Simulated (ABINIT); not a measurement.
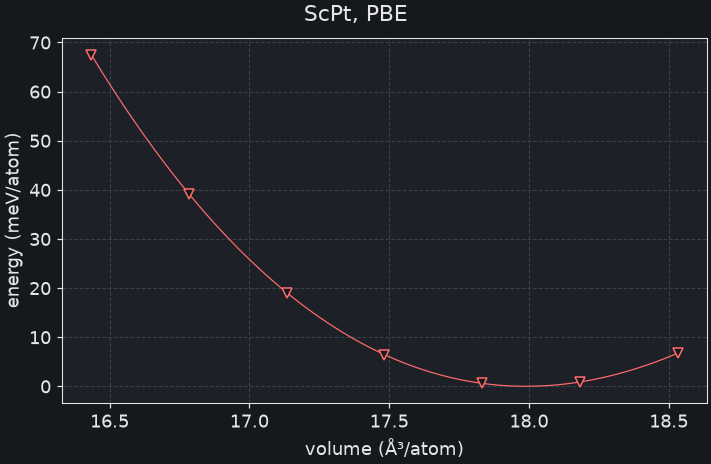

Plotted: energy against volume for ScPt, space group Pm-3m (No. 221).

Structure:
```
CELL_PARAMETERS angstrom
3.27000 0.00000 0.00000
0.00000 3.27000 0.00000
0.00000 0.00000 3.27000
ATOMIC_POSITIONS crystal
Pt 0.00000 0.00000 0.00000
Sc 0.50000 0.50000 0.50000
```

Calculation (ABINIT 10.8.3): plane-wave DFT, no spin polarisation; energies at scaled volumes of the given cell, shape and fractions fixed, counted from the fit's minimum, third-order Birch-Murnaghan fit. Level: PBE.

```csv
setting,value
k mesh,8×8×8
occupations,Fermi–Dirac
smearing width,0.05 eV
potentials,JTH PAW PBE v2.0
wave cutoff,435.4 eV
program settings,ecut fine grid 870.764 eV
```

This calculation gives: equilibrium volume 17.99 Å³/atom and bulk modulus 138 GPa.

Now Pt is replaced by Al on all its sites, which gives ScAl in the same structure. The second calculation uses wave cutoff 408.1708 eV. What happens?

The equilibrium volume rises from 17.99 to 19.28 Å³/atom (+7.2 %) and the bulk modulus falls from 138 to 77 GPa (−44 %).

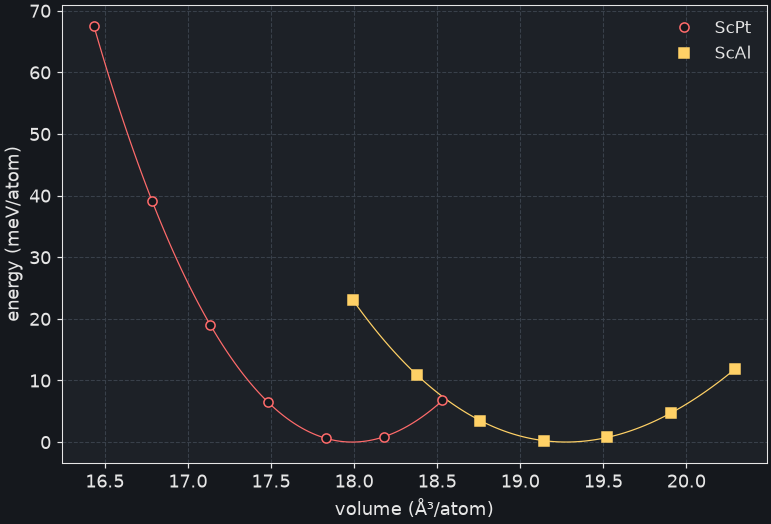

The two results together.

For ScPt, limits of the calculation: pressures at fixed basis lie under the slope of the energies; spin-orbit coupling left out, heavy elements.

For ScAl, limits of the calculation: pressures at fixed basis lie under the slope of the energies.

V0 and the bulk modulus come from third-order Birch–Murnaghan fits.

Of two timed runs behind this (PBE equation of state; inputs of 2 atoms), the shorter took 42 s of wall time and the longer 3 min, on one thread of Arm Neoverse V1 or Arm Neoverse V2. Launch command: `abinit run.abi > log 2>&1`. The hosts were shared, so the times are rough.
